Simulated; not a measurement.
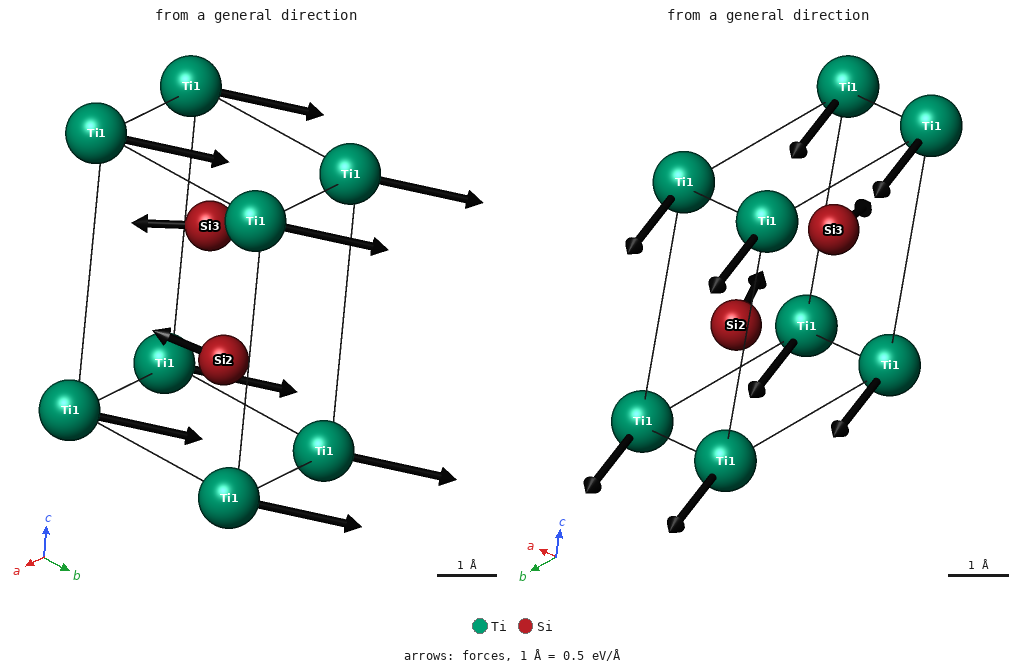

The crystal in a spheres-only representation, seen from two general directions. Atoms at the boundary of the cell (the run's own, in a reduced setting) (the box) are drawn once for each face, edge or corner they touch. The arrows are the computed forces on the atoms.

System: TiSi2. Electronic-structure method: DFT PBE, scalar-relativistic, plane waves, PAW. Parameters: cutoff 420 eV, k-points about 0.13 Å⁻¹ apart, Gaussian smearing of 0.15 eV, no spin polarisation.

Q: Do the forces show a relaxed structure?

A: No. The atoms still feel forces of up to about 0.93 eV/Å, far above a usual threshold of 0.01 to 0.03 eV/Å.

Q: On which atom is the force largest?

A: Ti1, about 0.93 eV/Å.

Q: On average, how strongly is each element pushed?

A: Mean magnitudes: about Ti 0.93 eV/Å, Si 0.47 eV/Å.

Its origin is a structure listed in the Materials Project. The cell was then strained or its atoms displaced on purpose. An electronic-structure calculation with the program was run on it.

The PBE single point behind this (3 atoms in its input) needed 87 s on one thread of AMD EPYC 9R45 (Zen 5), with a peak memory of 2 GiB. Command: `dft run input.yaml --threads 1 --pin off --max-ram 2560MiB --backend cpu --events-out ev --progress --plain --runs-dir out`. The host was shared, and the program was a development build.
